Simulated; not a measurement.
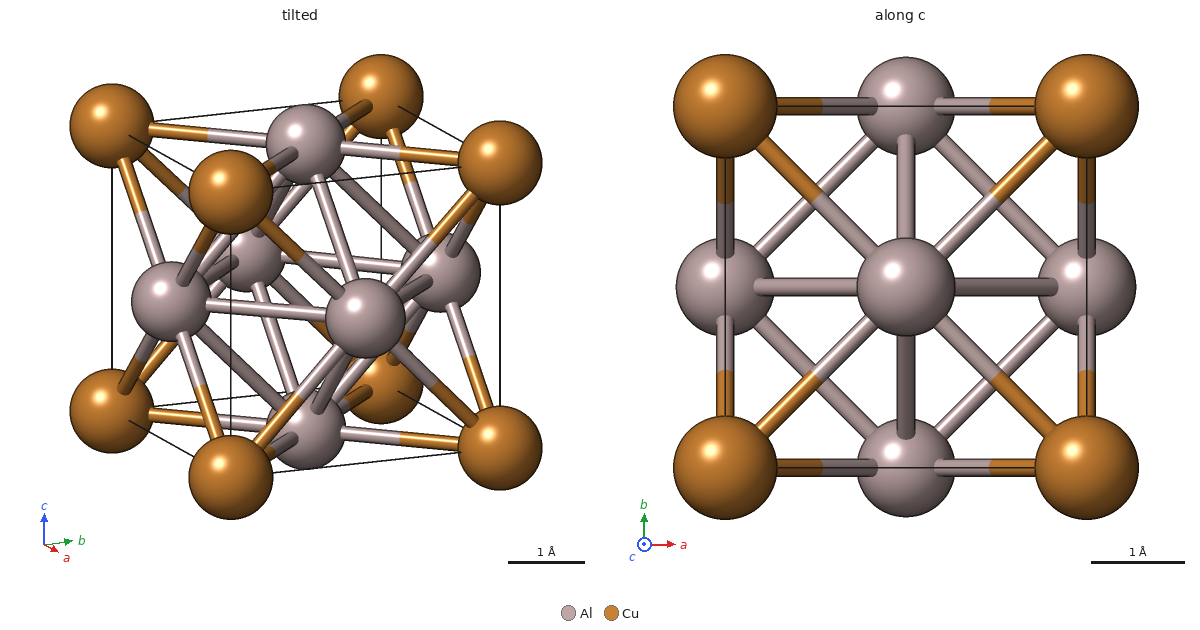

Ball-and-stick representation of a periodic structure, projected slightly off an axis and along the c axis. One unit cell is framed, with atoms on its boundary repeated.

Al$_{3}$Cu, a = 3.89 Å, b = 3.89 Å, c = 3.89 Å, α = 90.00°, β = 90.00°, γ = 90.00°.

Results below were computed with DFT PBEsol, scalar-relativistic, plane waves, PAW; the settings were plane-wave cutoff 420 eV, 12×12×12 k-mesh, Gaussian smearing of 0.15 eV, no spin polarisation.

### Is it conducting or gapped at this level?

No gap: in this calculation bands cross the Fermi level.

### What pressure does the calculation give for this cell?

The computed pressure is 0.0 GPa, close to zero.

The cell started as a structure listed in the Materials Project. The cell was then strained or its atoms displaced on purpose. The program was used for an electronic-structure calculation on it.

Time and hardware: the PBEsol single point behind this (4 atoms in its input) took 15 s of wall time on one thread of AMD EPYC 9R45 (Zen 5), with a peak memory of 0.67 GiB. The host was shared, and the program was a development build.
